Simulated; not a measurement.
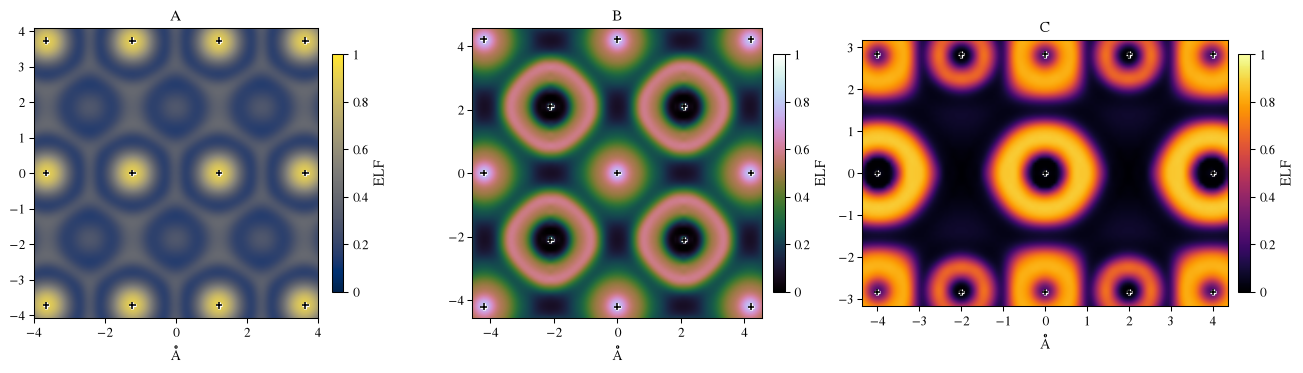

The ELF of 3 systems, each on a plane through atoms (crosses mark nuclei in the plane).

Method: DFT, PBE, PAW with the program's default frozen-core files, scalar-relativistic.

System 1: HgTe, the (001) plane of the conventional cell. Space group I4/mmm; changed on purpose from its base cell (equal xx and yy strain of +2 %, PAW files); computed pressure about 7 GPa in this cell.

System 2: BaTiO3, the (101̄) plane of the conventional cell. Space group Pm-3m; computed without spin polarisation.

```yaml
crystal:
  lattice:
    - [4.00730, 0.00000, 0.00000]
    - [0.00000, 4.00730, 0.00000]
    - [0.00000, 0.00000, 4.00730]
  atoms:
    - { symbol: Ba, position: [0.50000, 0.50000, 0.50000] }
    - { symbol: Ti, position: [0.00000, 0.00000, 0.00000] }
    - { symbol: O, position: [0.50000, 0.00000, 0.00000] }
    - { symbol: O, position: [0.00000, 0.50000, 0.00000] }
    - { symbol: O, position: [0.00000, 0.00000, 0.50000] }
```

System 3: Fe, the (100) plane of the conventional cell. Space group P6₃/mmc; a structure from a database of computed crystals, not necessarily the ambient phase; changed on purpose from its base cell (zz strain of -3 %, PAW files); computed pressure about 23 GPa in this cell; computed without spin polarisation.

```
CELL_PARAMETERS angstrom
2.43416 0.00000 0.00000
-1.21708 2.10804 0.00000
0.00000 0.00000 3.72668
ATOMIC_POSITIONS crystal
Fe 0.33333 0.66667 0.25000
Fe 0.66667 0.33333 0.75000
```

Q: Which map belongs to which system?

A: Panel A is system 3, Fe: the plane holds Fe. Fe–Fe (2.43 Å): the ELF is about 0.30 at the midpoint: no shared electron pair shows on this line. Panel B is system 1, HgTe: the plane holds Hg and Te. Hg–Te (2.98 Å): the ELF is about 0.35 at the midpoint and 0.25 at its lowest between the atoms; no localised pair shows between them. Panel C is system 2, BaTiO3: the plane holds Ba, Ti and O. Ti–O (2.00 Å): the ELF peaks at about 0.80 in the valence shell of O, 0.6 Å from its nucleus, and is about 0.20 at the midpoint: no localised pair shows between them.

Time and hardware: 3 timed runs behind this (inputs of 2 to 5 atoms) took 7.8 to 19 s of wall time each, on 1 to 2 threads of Arm Neoverse V1 or Intel Xeon Platinum 8488C (Sapphire Rapids). Launch command of the longest: `dft run input.yaml --threads 2 --pin off --max-ram 6144MiB --backend cpu --events-out ev --progress --plain --runs-dir out`. The hosts were shared, and the program was a development build.
